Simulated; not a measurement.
## Single-point calculation, with input and output: Cs$_{2}$SeCl$_{6}$

System: Cs$_{2}$SeCl$_{6}$ (Fm-3m, 9 atoms in the cell).
Method: DFT, r2SCAN, plane waves, PAW, no spin polarisation.

The structure derives from an entry of the Crystallography Open Database.

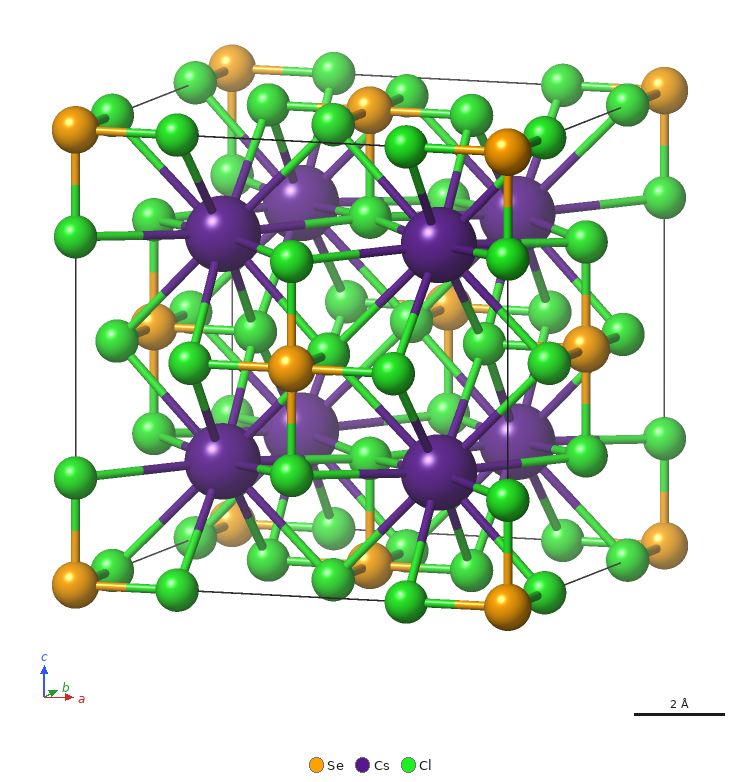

Fig. 1: The structure as given in the input (ball-and-stick view of the cell 4 times as large as that of the calculation, set on its symmetry axes, seen slightly off an axis).

## Input file
```yaml
crystal:
  lattice:
    - [0.0, 5.145986, 5.145986]
    - [5.145986, 0.0, 5.145986]
    - [5.145986, 5.145986, 0.0]
  atoms:
    - { symbol: Se, position: [0.0, 0.0, 0.0] }
    - { symbol: Cs, position: [0.25, 0.25, 0.25] }
    - { symbol: Cs, position: [0.75, 0.75, 0.75] }
    - { symbol: Cl, position: [0.765, 0.235, 0.235] }
    - { symbol: Cl, position: [0.235, 0.765, 0.235] }
    - { symbol: Cl, position: [0.235, 0.765, 0.765] }
    - { symbol: Cl, position: [0.765, 0.235, 0.765] }
    - { symbol: Cl, position: [0.235, 0.235, 0.765] }
    - { symbol: Cl, position: [0.765, 0.765, 0.235] }
  symmetry: { tolerance: 0.0003 }
kpoints:
  mp_grid: { grid: [3, 3, 3], shift: [0, 0, 0] }
magnetization:
  spin_polarized: false
scf:
  occupations: { method: fermi_dirac }
hamiltonian:
  pseudopotentials: { kind: paw }
  xc: r2scan
basis:
  ecutwfc: 500
output:
  forces: true
  stress: true
  eigenvalues: true
  write_density: true
  write_potential: true
  elf: true
  volumetric_format: npy
```

Launch command:
```bash
dft run input.yaml --threads 1 --pin off --max-ram 2560MiB --backend cpu --events-out ev --progress --plain --runs-dir out
```

## The program's output
```
Engine: dft, x86_64-unknown-linux-gnu
Pseudopotentials: kind: paw
Pseudopotential: Se, paw, valence charge 16, recommended cutoff 500 eV (meta_gga), Se.paw
Pseudopotential: Cs, paw, valence charge 9, recommended cutoff 500 eV (meta_gga), Cs.paw
Pseudopotential: Cl, paw, valence charge 7, recommended cutoff 500 eV (meta_gga), Cl.paw
Functional definition: r2SCAN
  parameter k0 = 0.174
  parameter k1 = 0.065
  parameter a1 = 4.9479
  exchange = r2scan_x(k0 = k0, k1 = k1, a1 = a1)
  correlation = r2scan_c
Crystal: 9 atoms, lattice volume = 272.543 Å³
Basis set: ecut = 500 eV, 6879 PW (Γ), exchange–correlation on 216×216×216 points (64 copies of the dense FFT grid, shifted against one another)
Bands: 47, of which v1, the nominal top of the filled ones, is band 38 counted from 1 (37 counted from 0)
Symmetry: 48 space group operations
Space group: Fm-3m (ITA 225), of the structure as read, at distance tolerance 1.9e-3 Å
k-points: 4 of 27
Non-local potential: Se, projectors of the file, l = 0: 2, l = 1: 2, l = 2: 3, l = 3: 1
Non-local potential: Cs, projectors of the file, l = 0: 3, l = 1: 2, l = 2: 2, l = 3: 2
Non-local potential: Cl, projectors of the file, l = 0: 2, l = 1: 2, l = 2: 2
PAW form: soft (Blöchl's): semilocal exchange-correlation on the pseudo side does not see the compensation charge
PAW frozen core: Se, regenerated for the run's functional (the file was generated under x = pbe(κ = 0.804, μ = 0.2195149727645171), c = pbe(β = 0.06672455060314922))
PAW frozen core: Cs, regenerated for the run's functional (the file was generated under x = pbe(κ = 0.804, μ = 0.2195149727645171), c = pbe(β = 0.06672455060314922))
PAW frozen core: Cl, regenerated for the run's functional (the file was generated under x = pbe(κ = 0.804, μ = 0.2195149727645171), c = pbe(β = 0.06672455060314922))
PAW one-centre angular grid: Se, 590 points (default); XC on 160 Gauss nodes
PAW one-centre angular grid: Cs, 302 points (default); XC on 160 Gauss nodes
PAW one-centre angular grid: Cl, 302 points (default); XC on 160 Gauss nodes
Initial density: superposition of atomic densities (neutral atoms: chi_scale 0, normalization atom), corrected by the library's trained network
Initial wavefunctions: pseudopotential atomic-orbital guess
Functional: x = r2scan, c = r2scan; τ floored in thin density (d = 2e-4 eV/Å³)
SCF iter   1: F=—  HF=-23363.314310 eV  |F-HF|=—  |Δ(HF+E_count)|=         —  Δρ=4.20e-3  dr2=4.16e-2  dr2_τ=4.76e-2  ethr=1.77e-3  ⟨swp⟩=10.5  Hψ=1017  notcnv=0  defer=2
preconditioner: auto → Resta (q_TF=auto, 2.205 Å⁻¹)  ε∞=3.2  [insulator: Δε(μ)=2.959 eV  Ē_g=11.944 eV  σ=0.100 eV  W_gap=1.00  n_scr=58 (ndim 8)  ℏωp=17.7 eV  f_vac=0.043  D(μ)=0.00/eV (n_scr^D=0)  ε∞_Penn≈3.2]
SCF iter   2: F=—  HF=-23363.357624 eV  |F-HF|=—  |Δ(HF+E_count)|=   4.33e-2  Δρ=2.05e-3  dr2=7.60e-3  dr2_τ=3.14e-4  ethr=5.47e-5  ⟨swp⟩=2.0  Hψ=380  notcnv=0  defer=6
SCF iter   3: F=—  HF=-23363.355760 eV  |F-HF|=—  |Δ(HF+E_count)|=   1.86e-3  Δρ=3.67e-4  dr2=3.56e-4  dr2_τ=3.41e-5  ethr=9.99e-6  ⟨swp⟩=2.0  Hψ=314  notcnv=0  defer=6
SCF iter   4: F=—  HF=-23363.355752 eV  |F-HF|=—  |Δ(HF+E_count)|=   8.13e-6  Δρ=1.29e-4  dr2=5.64e-5  dr2_τ=7.96e-6  ethr=4.69e-7  ⟨swp⟩=2.0  Hψ=331  notcnv=0  defer=6
SCF iter   5: F=—  HF=-23363.355681 eV  |F-HF|=—  |Δ(HF+E_count)|=   7.10e-5  Δρ=3.06e-5  dr2=2.39e-6  dr2_τ=1.38e-7  ethr=7.42e-8  ⟨swp⟩=2.0  Hψ=331  notcnv=0  defer=6
SCF iter   6: F=—  HF=-23363.355682 eV  |F-HF|=—  |Δ(HF+E_count)|=   1.49e-6  Δρ=8.02e-6  dr2=1.84e-7  dr2_τ=1.33e-8  ethr=3.14e-9  ⟨swp⟩=2.0  Hψ=308  notcnv=0  defer=6
SCF iter   7: F=-23363.355683 eV  HF=-23363.355683 eV  |F-HF|=9.91e-9  |Δ(HF+E_count)|=   1.64e-7  Δρ=2.37e-6  dr2=1.57e-8  dr2_τ=1.58e-9  ethr=1.32e-10  ⟨swp⟩=15.5  Hψ=1425  notcnv=0
SCF 1 converged in 7 iterations: F = -23363.355683 eV  dr2 = 1.57e-8
  greatest PAW one-centre occupation: 1.000 electrons in one spin orbital (limit 2), on the Se atom at site 0 (counted from 0), in its partial waves of l = 2
```

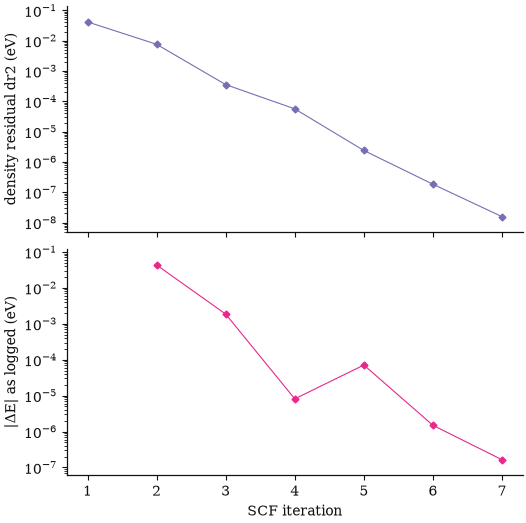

Fig. 2: Convergence of the self-consistent field: density residual dr2 and size of the energy change against the SCF iteration. The residual falls at every step.

```
SCF converged after 7 iterations
Free energy (F): -23363.355683 eV
Harris-Foulkes:  -23363.355683 eV  (|F-HF|=9.91e-9)
Internal energy: -23363.355682 eV  (E = F + TS)
E sigma→0 (E₀):  -23363.355682 eV
Entropy (-TS):   -0.000001 eV (-0.000 meV/atom)
Fermi energy:    3.739348 eV
--- Per-component energies (eV) ---
  E_band       = -741.812078
  E_kinetic    = 1362.186799
  E_local      = -5733.323656  (includes V_loc(G=0)·N_el)
  E_nonlocal   = -359.729521
  E_hartree    = 2463.473798
  E_xc         = -1046.454617
  E_vxc        = -1188.291446  (∫ρ·V_xc dr)
  E_paw        = -16113.819799  (= ΣΔE_a)
  E_vpaw       = 188.766546  (= ΣTr[D̂ρ^β])
  E_aug_tail   = 0.000011  (compensation charges beyond the density's cutoff)
  E_vtau       = 61.625460  (kinetic-family band-sum trace: ∫τ·v_τ [+ j·A + Jᵃ·Aᵃ] dr)
  E_ewald      = -3933.205245
  E_core_change = -2.483453  (= ΣΔE_core)
  E_smearing   = -0.000001  (= −TS)
  E_closure    = 0.000000  (closes the sum)
  Σ components = -23363.355683   (vs F -23363.355683, Δ=0.00e0)
--- Forces (eV/Å), atoms counted from 1 ---
  atom   1  Se    -0.00000000    -0.00000000     0.00000000
  atom   2  Cs    -0.00000000    -0.00000000     0.00000000
  atom   3  Cs     0.00000000     0.00000000    -0.00000000
  atom   4  Cl     0.04085769    -0.00000000     0.00000000
  atom   5  Cl     0.00000000     0.04085769    -0.00000000
  atom   6  Cl    -0.04085769     0.00000000     0.00000000
  atom   7  Cl    -0.00000000    -0.04085769     0.00000000
  atom   8  Cl    -0.00000000     0.00000000     0.04085769
  atom   9  Cl    -0.00000000    -0.00000000    -0.04085769
  max |Σ_I F_I| component: 8.10e-18 eV/Å
--- Stress (GPa, compression-positive) ---
        0.538279       0.000000       0.000000
        0.000000       0.538279       0.000000
        0.000000       0.000000       0.538279
  P = ⅓ Tr σ = 0.5383 GPa (5.383 kbar)
--- Band table (eV) ---
  k-point 0: bands = ["-48.0011", "-48.0011", "-47.9987", "-47.9987", "-47.9987", "-17.2120", "-17.1809", "-14.0592", "-11.8863", "-11.8863", "-11.8863", "-11.4596", "-11.4596", "-9.3802", "-3.9475", "-3.9475", "-3.9475", "-3.8170", "-3.8170", "-3.8170", "-2.4380", "-2.4380", "-2.4380", "0.3521", "0.3521", "0.3521", "0.8487", "0.8487", "1.1656", "1.1656", "1.1656", "1.4394", "1.4394", "1.4394", "1.4486", "1.8656", "1.8656", "1.8656", "5.5313", "5.5313", "5.5313", "8.9508", "8.9508", "8.9760", "9.9763", "9.9763", "9.9763"]
  k-point 1: bands = ["-48.0011", "-48.0011", "-47.9987", "-47.9987", "-47.9987", "-17.2017", "-17.1864", "-14.0542", "-11.9587", "-11.8604", "-11.8604", "-11.4957", "-11.4957", "-9.3064", "-3.8588", "-3.8588", "-3.7812", "-3.7812", "-3.7494", "-3.6827", "-2.6517", "-2.3750", "-2.3750", "0.0941", "0.3509", "0.3509", "0.6186", "0.6186", "0.8575", "0.9759", "0.9759", "1.2831", "1.4196", "1.4196", "1.6803", "1.6803", "1.7228", "1.9622", "5.1914", "5.8840", "5.8840", "9.6250", "9.6250", "9.8197", "10.3076", "10.5076", "10.5076"]
  k-point 2: bands = ["-48.0011", "-48.0011", "-47.9987", "-47.9987", "-47.9987", "-17.2007", "-17.1858", "-14.0528", "-11.8977", "-11.8977", "-11.8904", "-11.5610", "-11.4550", "-9.2813", "-3.8265", "-3.8265", "-3.7254", "-3.7254", "-3.7175", "-3.6955", "-2.4886", "-2.4886", "-2.4493", "-0.0502", "0.2866", "0.4011", "0.4011", "0.8428", "0.8757", "1.0143", "1.0811", "1.0811", "1.2857", "1.2857", "1.4826", "1.4826", "1.8526", "2.1100", "5.6790", "5.6790", "5.7909", "9.8318", "9.8694", "10.3154", "10.3587", "10.6817", "11.0599"]
  k-point 3: bands = ["-48.0011", "-48.0011", "-47.9987", "-47.9987", "-47.9987", "-17.1925", "-17.1924", "-14.0509", "-11.9417", "-11.8921", "-11.8669", "-11.5380", "-11.4925", "-9.2584", "-3.7748", "-3.7586", "-3.7336", "-3.7050", "-3.6748", "-3.6663", "-2.5948", "-2.4611", "-2.3983", "0.0138", "0.1454", "0.3592", "0.3837", "0.5647", "0.9512", "0.9874", "1.0324", "1.0327", "1.2116", "1.3025", "1.4570", "1.5295", "1.7071", "2.2378", "5.4853", "5.8153", "5.9503", "10.2267", "10.4653", "10.5283", "10.7379", "11.0031", "11.1467"]
```

## File rho_z.tsv
```
# z_ang	rho[e/angstrom^3]
# format = dft-planar-average/11
# lattice	0.000000000	5.145986000	5.145986000
# lattice	5.145986000	0.000000000	5.145986000
# lattice	5.145986000	5.145986000	0.000000000
# sites	9
# site	34	0.000000000	0.000000000	0.000000000
# site	55	2.572993000	2.572993000	2.572993000
# site	55	7.718979000	7.718979000	7.718979000
# site	17	2.418613420	5.145986000	5.145986000
# site	17	5.145986000	2.418613420	5.145986000
# site	17	7.873358580	5.145986000	5.145986000
# site	17	5.145986000	7.873358580	5.145986000
# site	17	5.145986000	5.145986000	2.418613420
# site	17	5.145986000	5.145986000	7.873358580
0.000000	4.668544e-1
0.134769	4.351361e-1
0.269538	3.614447e-1
0.404307	2.889277e-1
0.539076	2.475207e-1
0.673845	2.430491e-1
0.808614	2.675633e-1
0.943383	3.093095e-1
1.078152	3.545461e-1
1.212921	3.900733e-1
1.347689	4.090550e-1
1.482458	4.130368e-1
1.617227	4.092776e-1
1.751996	4.053198e-1
1.886765	4.031892e-1
2.021534	3.979019e-1
2.156303	3.812367e-1
2.291072	3.479676e-1
2.425841	3.000767e-1
2.560610	2.454669e-1
2.695379	1.925851e-1
2.830148	1.463537e-1
2.964917	1.085736e-1
3.099686	7.958114e-2
3.234455	5.875074e-2
3.369224	4.501436e-2
3.503993	3.729049e-2
3.638762	3.479801e-2
3.773531	3.729049e-2
3.908299	4.501436e-2
4.043068	5.875074e-2
4.177837	7.958114e-2
4.312606	1.085736e-1
4.447375	1.463537e-1
4.582144	1.925851e-1
4.716913	2.454669e-1
4.851682	3.000767e-1
4.986451	3.479676e-1
5.121220	3.812367e-1
5.255989	3.979019e-1
5.390758	4.031892e-1
5.525527	4.053198e-1
5.660296	4.092776e-1
5.795065	4.130368e-1
5.929834	4.090550e-1
6.064603	3.900733e-1
6.199372	3.545461e-1
6.334141	3.093095e-1
6.468910	2.675633e-1
6.603678	2.430491e-1
6.738447	2.475207e-1
6.873216	2.889277e-1
7.007985	3.614447e-1
7.142754	4.351361e-1
```

## File v_z.tsv
```
# z_ang	v_es[eV]	v_tot[eV]
# format = dft-planar-average/11
# xc	r2scan
# density_cutoff_ev	2000
# datasets	Se=:simpson_from_first_knot:soft:shift=0	Cs=:simpson_from_first_knot:soft:shift=0	Cl=:simpson_from_first_knot:soft:shift=0
# lattice	0.000000000	5.145986000	5.145986000
# lattice	5.145986000	0.000000000	5.145986000
# lattice	5.145986000	5.145986000	0.000000000
# sites	9
# site	34	0.000000000	0.000000000	0.000000000
# site	55	2.572993000	2.572993000	2.572993000
# site	55	7.718979000	7.718979000	7.718979000
# site	17	2.418613420	5.145986000	5.145986000
# site	17	5.145986000	2.418613420	5.145986000
# site	17	7.873358580	5.145986000	5.145986000
# site	17	5.145986000	7.873358580	5.145986000
# site	17	5.145986000	5.145986000	2.418613420
# site	17	5.145986000	5.145986000	7.873358580
0.000000	5.667999e0	-1.143322e0
0.134769	5.628169e0	-1.345575e0
0.269538	5.503081e0	-1.844060e0
0.404307	5.261244e0	-2.510305e0
0.539076	4.856768e0	-3.381006e0
0.673845	4.238153e0	-4.518477e0
0.808614	3.361955e0	-5.925502e0
0.943383	2.313680e0	-7.512719e0
1.078152	1.239984e0	-9.106094e0
1.212921	2.400469e-1	-1.055352e1
1.347689	-6.132246e-1	-1.175312e1
1.482458	-1.240066e0	-1.260605e1
1.617227	-1.578853e0	-1.305929e1
1.751996	-1.594217e0	-1.307792e1
1.886765	-1.272874e0	-1.263823e1
2.021534	-6.299062e-1	-1.174409e1
2.156303	3.036126e-1	-1.041406e1
2.291072	1.479644e0	-8.717556e0
2.425841	2.814408e0	-6.756157e0
2.560610	4.167503e0	-4.714065e0
2.695379	5.368120e0	-2.802255e0
2.830148	6.304987e0	-1.128394e0
2.964917	7.017969e0	2.840025e-1
3.099686	7.564698e0	1.464157e0
3.234455	7.942998e0	2.402222e0
3.369224	8.172868e0	3.063556e0
3.503993	8.293949e0	3.530862e0
3.638762	8.332977e0	3.736005e0
3.773531	8.293949e0	3.530862e0
3.908299	8.172868e0	3.063556e0
4.043068	7.942998e0	2.402222e0
4.177837	7.564698e0	1.464157e0
4.312606	7.017969e0	2.840025e-1
4.447375	6.304987e0	-1.128394e0
4.582144	5.368120e0	-2.802255e0
4.716913	4.167503e0	-4.714065e0
4.851682	2.814408e0	-6.756157e0
4.986451	1.479644e0	-8.717556e0
5.121220	3.036126e-1	-1.041406e1
5.255989	-6.299062e-1	-1.174409e1
5.390758	-1.272874e0	-1.263823e1
5.525527	-1.594217e0	-1.307792e1
5.660296	-1.578853e0	-1.305929e1
5.795065	-1.240066e0	-1.260605e1
5.929834	-6.132246e-1	-1.175312e1
6.064603	2.400469e-1	-1.055352e1
6.199372	1.239984e0	-9.106094e0
6.334141	2.313680e0	-7.512719e0
6.468910	3.361955e0	-5.925502e0
6.603678	4.238153e0	-4.518477e0
6.738447	4.856768e0	-3.381006e0
6.873216	5.261244e0	-2.510305e0
7.007985	5.503081e0	-1.844060e0
7.142754	5.628169e0	-1.345575e0
```

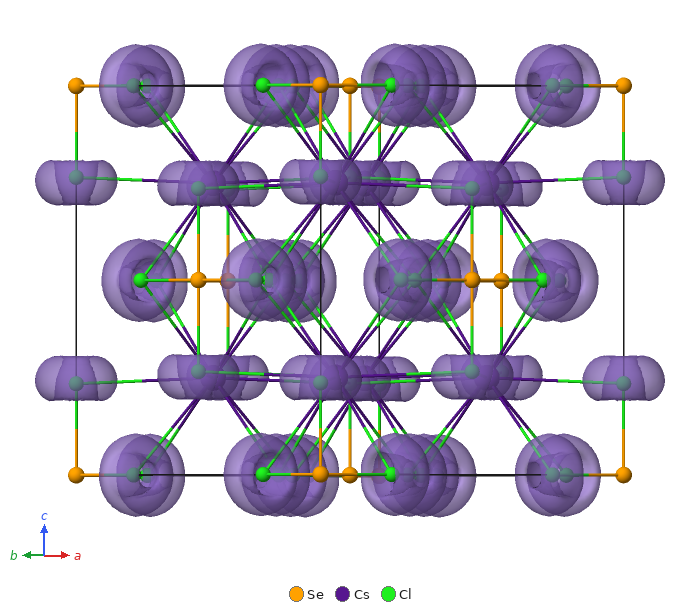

Fig. 3: Isosurface of the electron localisation function at 0.85 (purple), seen at an oblique angle. Only the valence region is drawn (cores and ρ < 0.01 e/Å³ removed). Sticks mark near contacts. The outline is the cell set on symmetry axes. Along the contacts the grid gives the following. The fields are those of the smooth PAW valence density.

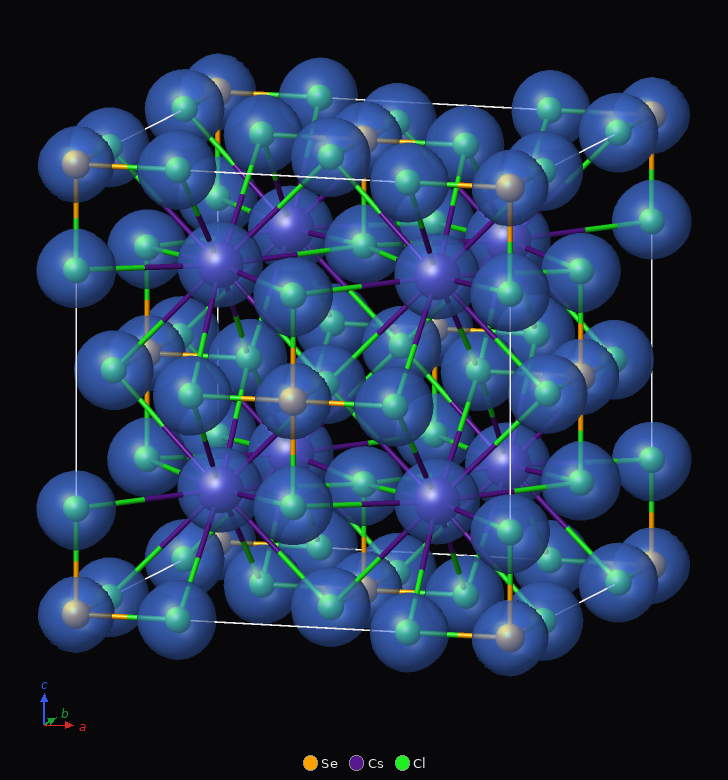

Fig. 4: Isosurface of the valence pseudo-density at 0.8 e/Å³ (blue), seen slightly off an axis. Sticks mark near contacts. The outline is the cell set on symmetry axes. At this value the density breaks into separate islands; it holds about 55 % of the electrons treated as valence (semicore included). It is pinched off along the Se–Cl (2.42 Å) and Cs–Cl (3.64 Å) contacts. On the grid the lowest density along these lines, outside the cores, is 0.54 e/Å³ (Se–Cl, 2.42 Å) and 0.05 e/Å³ (Cs–Cl, 3.64 Å).

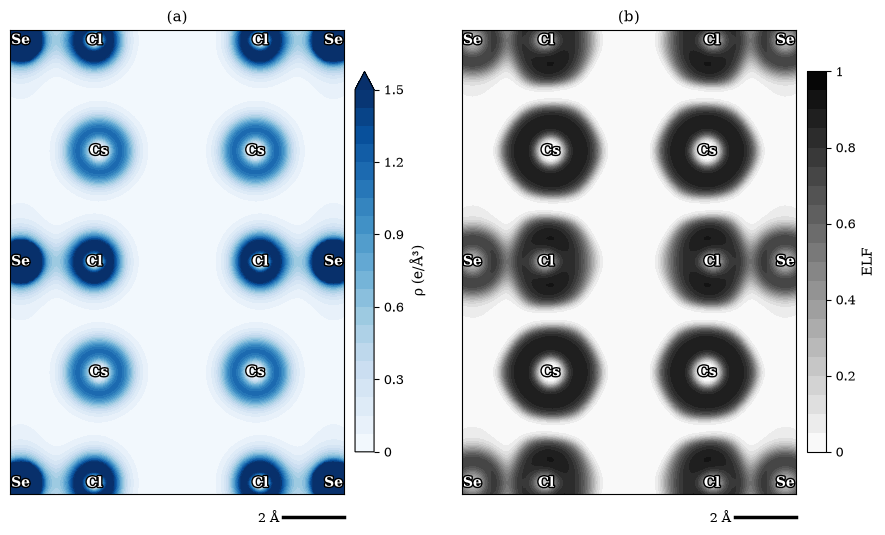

Fig. 5: (a) valence charge density (pseudo); (b) ELF on the (110) plane of the conventional cell. The plane passes through Se, Cs and Cl nuclei. Cs–Cl (3.64 Å): ρ at the midpoint is about 0.05 e/Å³; the ELF is about 0 at the midpoint, which marks ionic bonding with no shared pair. Away from the nuclei the density in this plane falls to 0.003 e/Å³ at its lowest. The strong features right at Cs lie inside the PAW spheres (semicore, d or f shells) and say nothing about bonding.

## Results in brief

- outcome: converged
- space group (tolerance 0.01 Å): Fm-3m (225)
- electrons treated: 76
- free energy: −23363.3557 eV
- Fermi energy: 3.739 eV
- pressure: 0.54 GPa
- largest force (length of the vector): 0.041 eV/Å
- hardware: 1 thread of an x86-64 CPU, shared host
- wall time: 6.5 s
- peak memory: 1.2 GiB
